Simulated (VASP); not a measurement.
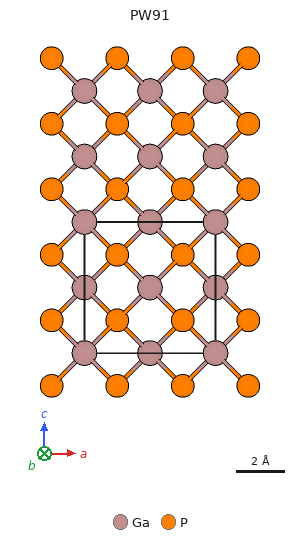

Solid GaP (set up in F-43m), relaxed (cell and atoms) with several functionals. The picture shows the result with PW91. A ball-and-stick model of the conventional cell (4 times the calculation's cell), repeated 1 × 1 × 2 with one cell outlined, seen along the b axis. Lengths and directions refer to the drawn axes.

Computed with VASP 6.6.1: VASP PAW PBE potentials, recommended; VASP PAW LDA potentials, recommended (each functional with its own set). (plane-wave cutoff 600 eV; k-point mesh 8 × 8 × 8; occupations fermi-dirac; smearing width 0.05 eV; no spin polarisation)

```csv
functional,volume (Å³/atom),a (Å)
RPBE,?,?
PW91,20.840,5.504
AM05,20.143,5.442
rev-vdW-DF2,20.525,5.476
BLYP,21.966,5.601
PBEsol,20.088,5.437
PBE,20.857,5.505
optB88-vdW,20.776,5.498
LDA,19.609,5.393
revPBE,21.250,5.540
SCAN,20.189,5.446
```

Q: Estimate the missing row from the others, and compare with the calculation.

A: With RPBE the volume falls between revPBE (21.250) and BLYP (21.966). The calculation gives 21.405 Å³/atom (a = 5.553 Å). Left out of the table: vdW-DF-cx, r2SCAN, which met the thresholds at the start cell and never moved. In order of volume: LDA < PBEsol < AM05 < SCAN < rev-vdW-DF2 < optB88-vdW < PW91 < PBE < revPBE < RPBE < BLYP; the spread is 12.0 %.

Timing: 11 timed runs behind this (inputs of 2 atoms) took 23 s to 2.9 min of wall time each (median 29 s), on one MPI rank of AMD EPYC 9R45 (Zen 5). Of these: LDA cell relaxation, 23 s; PBE cell relaxation, 27 s; revPBE cell relaxation, 28 s; AM05 cell relaxation, 30 s; optB88-vdW cell relaxation, 83 s; SCAN cell relaxation, 2.9 min. This isn't a like-for-like benchmark. The hosts were shared with other jobs.
